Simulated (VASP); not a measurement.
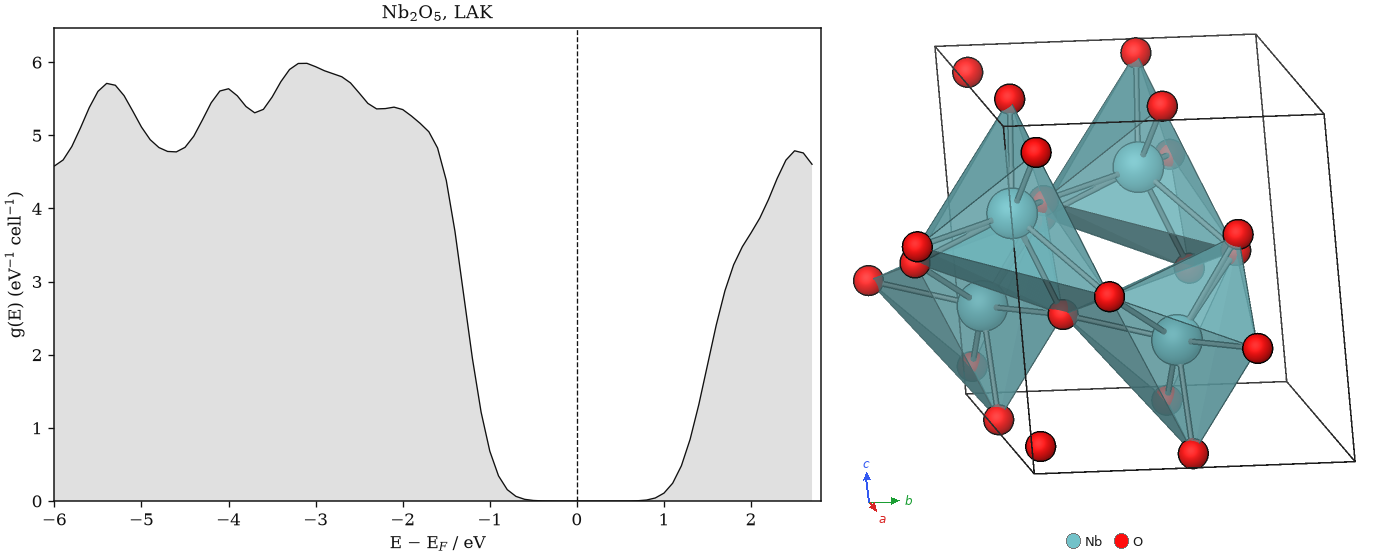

Density of states, beside the structure. Energies are counted from the Fermi level. The DOS curve is built from the levels of the k mesh with Gaussians 0.55 eV wide, which also blur the band edges; ripples of that width can come from the mesh.

System: Nb2O5, space group C2 (No. 5), 7 atoms in the primitive cell.

```
Nb O
1.0
     3.09110   -2.62631    0.00000
     3.09110    2.62631    0.00000
    -2.80016    0.00000    5.13074
Nb O
2 5
Direct
  0.15030 0.22909 0.29506
  0.77091 0.84970 0.70494
  0.36268 0.79107 0.35373
  0.76211 0.88408 0.03605
  0.11592 0.23789 0.96395
  0.20893 0.63732 0.64627
  0.71714 0.28286 0.50000
```

Method: LAK, VASP PAW PBE potentials, release 64 (Nb_sv, O), no spin polarisation, no spin-orbit coupling, 7×7×5 k mesh, 520 eV cutoff, Fermi-Dirac smearing of 0.05 eV (VASP 6.6.1).

Is there a gap at the Fermi level, and how wide?

There is a gap; over the k points computed it is 2.28 eV (indirect; the smallest direct gap on the k mesh is 2.79 eV).

The PAW data sets were made with another functional. The cell is at −6 GPa in this functional. The cell comes from a database of computed structures, and whether it is the stable form of this composition wasn't checked.

The LAK band structure behind this (7 atoms in its input) took 23 min on one MPI rank of Intel Xeon Platinum 8488C (Sapphire Rapids). Command: `mpirun -np 1 vasp_std > vasp.out`. The host was shared with other jobs, which can slow a run.
